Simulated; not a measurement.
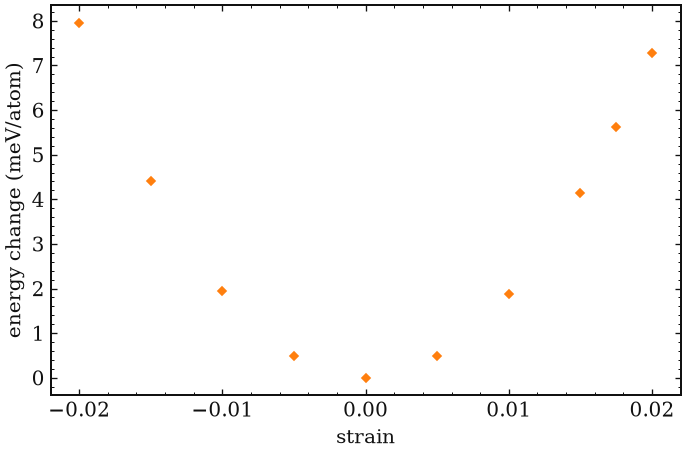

The figure shows the energy change against strain for MgO₂, space group R-3m (No. 166).

Starting cell:
```xyz
3
Lattice="1.5838 0.9144 3.4574 -1.5838 0.9144 3.4574 0.0000 -1.8288 3.4574" Properties=species:S:1:pos:R:3 pbc="T T T"
Mg    0.0000    0.0000    0.0000
O     0.0000    0.0000    4.4511
O     0.0000    0.0000    5.9210
```

Calculation: homogeneous strain of a crystal along one Voigt pattern with engineering shear, fractional coordinates fixed, by plane-wave density functional theory with PAW datasets, free energies less that of the undisturbed cell, pressure positive in compression; scalar-relativistic. Level: PBEsol, no spin polarisation.

```
       setting                                                          value
   wave cutoff                                                         420 eV
        k mesh                                                       12×12×12
   occupations                                                       Gaussian
smearing width                                                        0.05 eV
       k shift                                         (0, 0, 0) (mesh steps)
         start                                                        relaxed
strain pattern  (1, 1, 0, 0, 0, 0) (xx yy zz yz xz xy with engineering shear)
```

From this curve and the settings, what does the calculation give for the tensile stress summed over the strain pattern, pressure and gap on the k mesh at the same points?

The tensile stress summed over the strain pattern rises from −13.3 GPa at strain −0.0200 to 11.1 GPa at 0.0200, and changes sign near 0.0000. The pressure falls from 4.862 GPa at strain −0.0200 to −4.015 GPa at 0.0200, and changes sign near −0.0001. The gap on the k mesh stays open and runs from 2.417 eV at strain −0.0200 to 2.520 eV at 0.0200.

```tsv
strain	tensile stress summed over the strain pattern (GPa)	pressure (GPa)	gap on the k mesh (eV)
-0.0200	-13.3	4.862	2.417
-0.0150	-9.8	3.552	2.434
-0.0100	-6.3	2.304	2.449
-0.0050	-3.1	1.116	2.463
0.0000	0.0	-0.015	2.476
0.0050	3.0	-1.091	2.490
0.0100	5.8	-2.116	2.501
0.0150	8.5	-3.088	2.511
0.0175	9.8	-3.557	2.515
0.0200	11.1	-4.015	2.520
```

Time and hardware: 10 of the runs behind this (PBEsol single point; inputs of 3 atoms) took 2.7 to 2.9 s of wall time each (median 2.8 s), on one thread of Intel Xeon Platinum 8488C (Sapphire Rapids). Launch command: `dft run input.yaml --threads 1 --pin off --max-ram 2560MiB --backend cpu --events-out ev --progress --plain --runs-dir out`. The hosts were shared with other jobs. The program was a development build.
